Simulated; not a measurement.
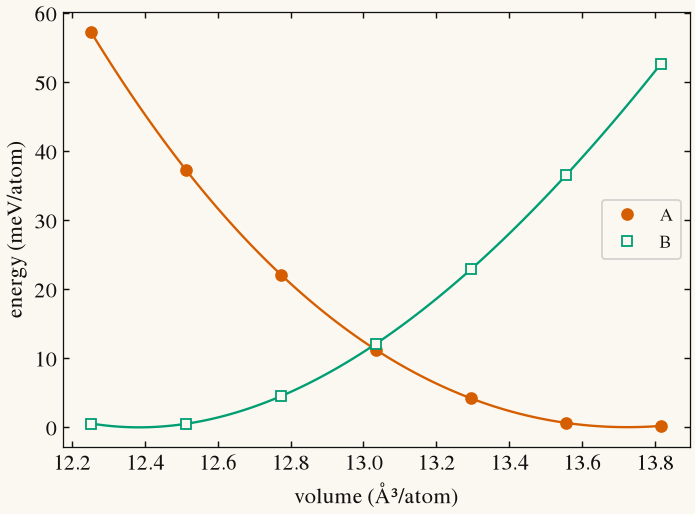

The figure compares two calculations of the energy against volume, each curve from its own zero. The first is for CdF₂, space group Fm-3m (No. 225).

The cell holds 3 atoms.

Computed with an electronic-structure code: plane-wave DFT, no spin polarisation; energies at scaled volumes of the given cell, shape and fractions fixed, counted from the fit's minimum, third-order Birch-Murnaghan fit. Level: LDA.

```csv
setting,value
k mesh,9×9×9
occupations,Fermi–Dirac
smearing width,0.05 eV
potentials,built-in PAW
wave cutoff,420 eV
density cutoff,1680 eV
```

In the second, the level changes from LDA to PBE.

Question: Which of A and B is the second calculation, and what did the change do?

Answer: A. The equilibrium volume rises from 12.38 to 13.72 Å³/atom (+11 %) and the bulk modulus falls from 125 to 94 GPa (−25 %). As usual, the local density approximation binds more tightly than this gradient-corrected functional.

V0 and the bulk modulus come from third-order Birch–Murnaghan fits.

Wall times with 3 atoms in the input: PBE single point (7 runs), 1 to 1.3 s each; LDA single point (7 runs), 0.97 to 1.3 s each; PBE equation of state, 8 s; LDA equation of state, 8.7 s. They ran on 2 threads of Arm Neoverse V1. Each time covers all that its run computed. The hosts were shared, and the program was a development build.
